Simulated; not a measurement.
**Monolayer Te2Mo with one I in place of Te in a 2 × 1 cell: images, spectra and barriers**

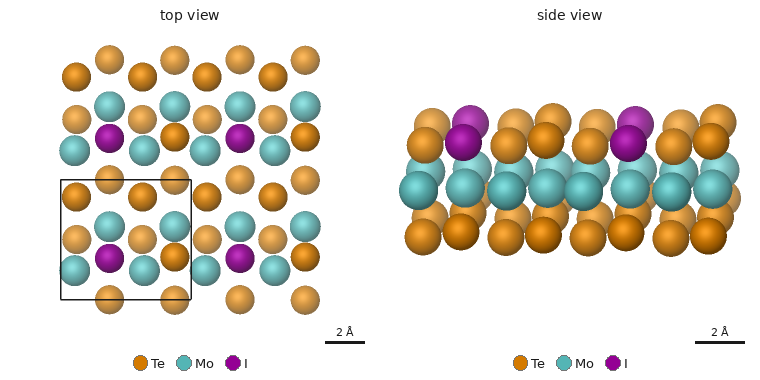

The relaxed structure from above and from the side.

Computed with DFT PBE+D3(BJ), scalar-relativistic, plane waves, PAW. Cutoff 420 eV, 9 × 10 k-points, Gaussian smearing 0.05 eV, dipole correction. The defects repeat every 6.3 Å and interact, so states at the Fermi level and the work function belong to this dense array. No spin polarisation (the relaxation was started with spin and lost its moment; a magnetic state may still lie lower). Spin–orbit coupling is left out; with Te and I it can shift levels and gaps. The run warns that the functional's potential is rough in the thin density of the vacuum, where the tip is; weak contrasts and barriers may feel it. On this mesh the free atoms still feel up to 0.10 eV/Å.

Model: Tersoff–Hamann, s-wave tip, no tip–sample forces. Bias windows are sharp sums over the levels of the k mesh.

Input file:

```yaml
crystal:
  lattice:
    - [6.8420534407, 0.0, 0.0]
    - [0.0, 6.2914664872, 0.0]
    - [0.0, 0.0, 24.1502570276]
  atoms:
    - { symbol: Te, position: [0.1238619883, 0.5008894742, 0.4147038143] }
    - { symbol: Te, position: [0.6261380117, 0.5008894742, 0.4147038143] }
    - { symbol: Te, position: [0.375, 0.9992796888, 0.4402331702] }
    - { symbol: Te, position: [0.875, 0.9948979356, 0.4356081816] }
    - { symbol: Mo, position: [0.375, 0.6075846263, 0.4961836936] }
    - { symbol: Mo, position: [0.875, 0.6087091416, 0.4967304192] }
    - { symbol: Mo, position: [0.1079075818, 0.2412661665, 0.5035153729] }
    - { symbol: Mo, position: [0.6420924182, 0.2412661665, 0.5035153729] }
    - { symbol: Te, position: [0.1215307703, 0.8547576318, 0.5617676371] }
    - { symbol: Te, position: [0.6284692297, 0.8547576318, 0.5617676371] }
    - { symbol: I, position: [0.375, 0.3437343107, 0.5836227727] }
    - { symbol: Te, position: [0.875, 0.354536472, 0.5876481166] }
basis:
  ecutwfc: 420.0
  fft_grid_basis: typed
kpoints:
  mp_grid: { grid: [9, 10, 1] }
hamiltonian:
  xc: pbe
  dispersion: d3bj
  pseudopotentials: { kind: paw }
scf:
  occupations: { method: gaussian, width: 0.05 }
output:
  forces: true
  eigenvalues: true
  band_densities:
    - { e_range: [-2.0, -1.0] }
    - { e_range: [-1.0, -0.5] }
    - { e_range: [-0.5, -0.25] }
    - { e_range: [-0.25, 0.0] }
    - { e_range: [0.0, 0.25] }
    - { e_range: [0.25, 0.5] }
    - { e_range: [0.5, 1.0] }
    - { e_range: [1.0, 1.5] }
  band_residual_tolerance: 1.0e-05
  write_potential: true
  elf: true
  write_density: true
  volumetric_format: npy
efield:
  axis: 3
  dipole_correction: true
  ramp_width: 0.04
checkpoint:
  read: start.run
  write: ck
  compress: false
  write_wavefunctions: false
  write_every: 100000
```

Run with:

```sh
dft run input.yaml --threads 4 --pin off --max-ram 8847MiB --backend cpu --events-out ev --progress --plain --runs-dir out
```

Cost without the relaxation before it: 2.4 min on 4 threads of Arm Neoverse V2, with other jobs on the host, peak memory 3.7 GiB.

Part 1: One image

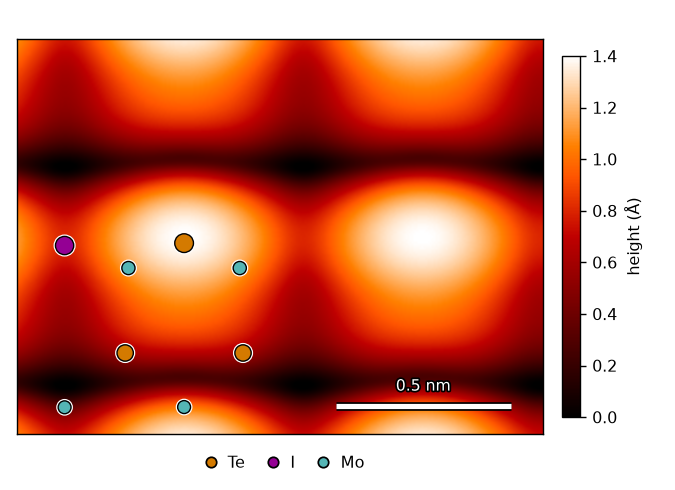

Constant-current image at a set point of 1.1 × 10⁻⁶ e/Å³ of this surface, sample bias −0.25 V. The atoms seen from above are drawn over one corner (deeper ones smaller).

**Assign the bright and dark features to the surface structure.**

The brightest spots lie over the top Te atoms; the darkest points are over points 2.4 Å to the side of the I dopant. The corrugation is 1.4 Å at a mean tip height of 3.9 Å.

Part 2: Approach curves

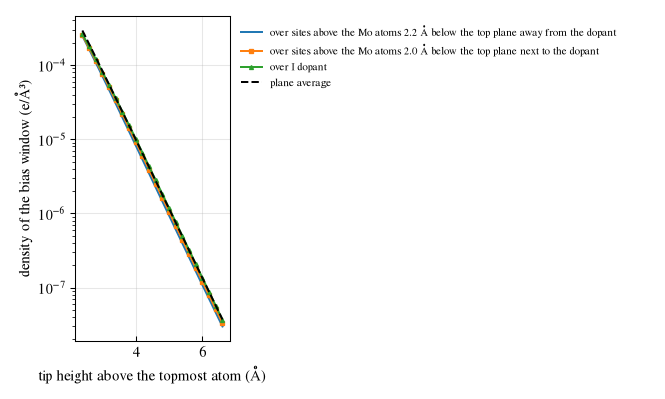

Approach curves over this surface at a sample bias of +1.00 V.

**Estimate the decay constant and the apparent barrier, and compare with the vacuum level, which the run puts 4.18 eV above zero bias.**

Near 4 Å the plane average falls as exp(−2.15 z/Å), a factor of 8.6 per ångström, which gives an apparent barrier of 4.4 eV (0.952 eV Å² times the slope squared). The upper edge of the window lies 3.18 eV under the vacuum level. The apparent barrier is above 3.18 eV. At 4 Å the 0.50 eV of states nearest the upper edge carry 82 % of the density.

Part 3: Barrier map

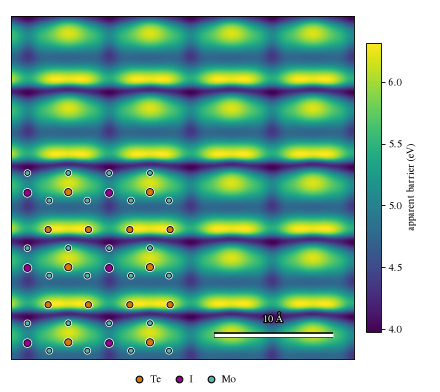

Map of the apparent barrier height, 0.952 eV Å² × (d ln I/dz)², 4.2 Å above this surface at −0.25 V; lighter colours are higher.

**Where is the apparent barrier highest and lowest, and over what range?**

It is highest, 6.3 eV, over the Te atoms 0.6 Å below the top plane, and lowest, 4.0 eV, over the sites above the Mo atoms 2.2 Å below the top plane next to the dopant. The vacuum level lies 4.18 eV above zero bias.

Part 4: Bias series

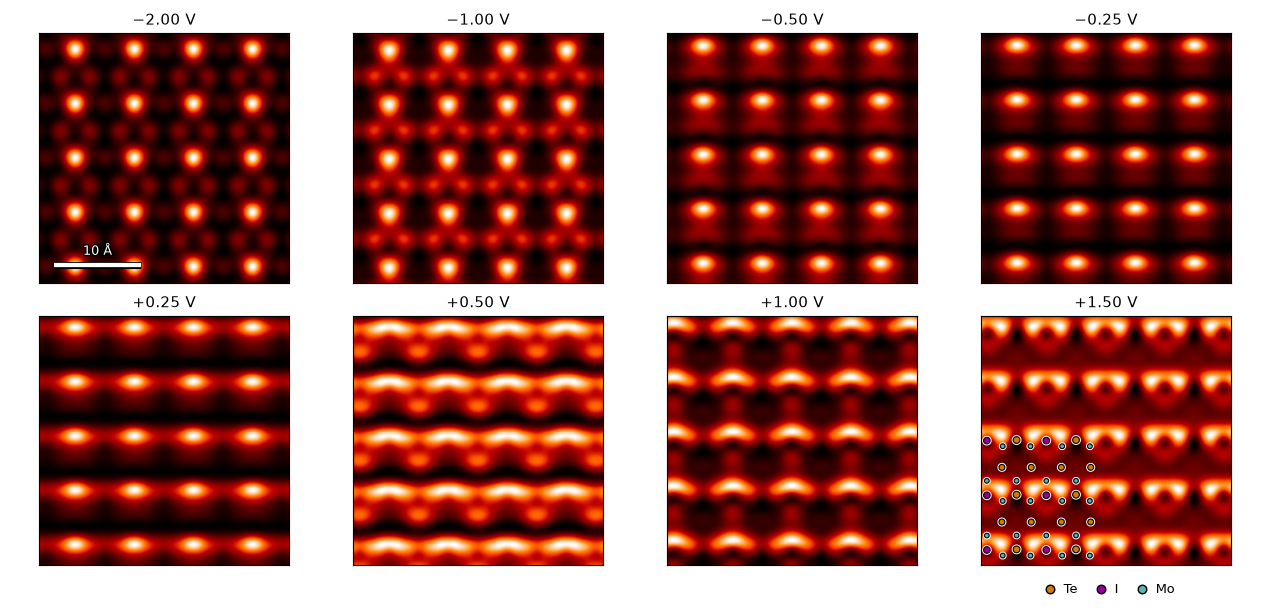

Constant-height images of this surface at 8 sample biases, each on its own colour scale; the last has the atoms seen from above drawn over one corner (deeper ones smaller).

**How do the images change with bias?**

```tsv
bias	height (Å)	bright/dark	brightest over
−2.00 V	3.0	4.3	top Te atoms
−1.00 V	3.0	4	top Te atoms
−0.50 V	3.0	8.6	top Te atoms
−0.25 V	3.0	35	top Te atoms
+0.25 V	3.0	17	top Te atoms
+0.50 V	3.0	9	points just beside the top Te atoms
+1.00 V	3.0	3.5	bridge points between Mo and I atoms
+1.50 V	3.0	2.6	points 1.7 Å to the side of the I dopant and points 1.6 Å to the side of the I dopant
```

The sheet has states at the Fermi level, so this model gives a current down to small biases. Its work function (top face) is 4.18 eV.
